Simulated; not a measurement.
System: ZrS₂, space group P-3m1 (No. 164).

Input of the run:
```
crystal:
  lattice:
    - [3.6191063065, 0.0, 0.0]
    - [-1.8095531532, 3.1342380004, 0.0]
    - [0.0, 0.0, 5.796098457]
  atoms:
    - { symbol: Zr, position: [0.0, 0.0, 0.0] }
    - { symbol: S, position: [0.3333333333, 0.6666666667, 0.2511324738] }
    - { symbol: S, position: [0.6666666667, 0.3333333333, 0.7488675262] }
basis:
  ecutwfc: 420
kpoints:
  mp_grid: { grid: [12, 12, 6] }
hamiltonian:
  xc: pbesol
scf:
  occupations: { method: fixed }
output:
  eigenvalues: true
phonons:
  method: dfpt
  dielectric: true
  rigid_motions: translations
  eigenvectors: true
```

Command:
```bash
dft run input.yaml --threads 1 --pin off --max-ram 3072MiB --backend cpu --events-out ev --progress --plain --runs-dir out
```

Calculation: optical phonons of an insulator on the approach to the zone centre along x, y and z with the field of polar modes, imaginary frequencies are negative; plane waves with PAW datasets. Level: PBEsol, no spin polarisation.

```json
{"setting": "wave cutoff", "value": "420 eV"}
{"setting": "k mesh", "value": "12×12×6"}
{"setting": "occupations", "value": "fixed"}
{"setting": "volume relative to the relaxed cell", "value": "0.98"}
```

Describe the result: the polar optical modes, transverse and longitudinal, for each direction of approach to the zone centre.

Along x the polar lines lie at 160.9, 324.3, 324.4 cm⁻¹; along y the polar lines lie at 160.9, 324.3, 324.4 cm⁻¹; along z the polar lines lie at 160.9, 343.7 cm⁻¹ (lines above 2 % of the strongest).

| at | frequency (cm⁻¹) | degeneracy | dipole strength ((D/Å)²/amu) |
| --- | --- | --- | --- |
| x | 160.9 | 1 | 30 |
| x | 251.0 | 2 | 0 |
| x | 315.4 | 1 | 0 |
| x | 324.3 | 1 | 30 |
| x | 324.4 | 1 | 2.55 |
| y | 160.9 | 1 | 30 |
| y | 251.0 | 2 | 0 |
| y | 315.4 | 1 | 0 |
| y | 324.3 | 1 | 30 |
| y | 324.4 | 1 | 2.55 |
| z | 160.9 | 2 | 59.9 |
| z | 251.0 | 2 | 0 |
| z | 315.4 | 1 | 0 |
| z | 343.7 | 1 | 2.55 |

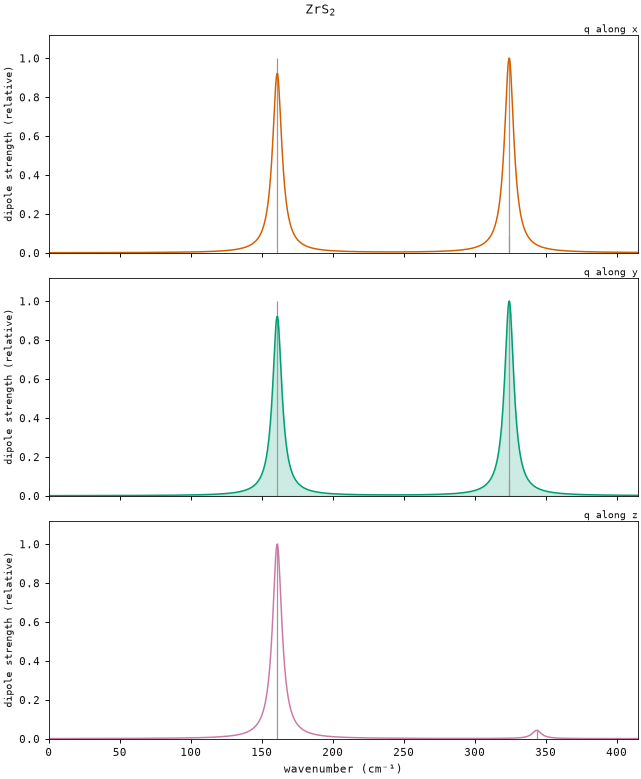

Lines are broadened by Lorentzians of 8 cm⁻¹ full width; each panel is scaled to its strongest line.

Caveats: a crossing between the sampled k points may be missed.

Time and hardware: the PBEsol phonon run behind this took 1.8 min of wall time on one thread of AMD EPYC 9R45 (Zen 5), with a peak memory of 1.4 GiB. The host was shared, so the time is rough. The program was a development build.
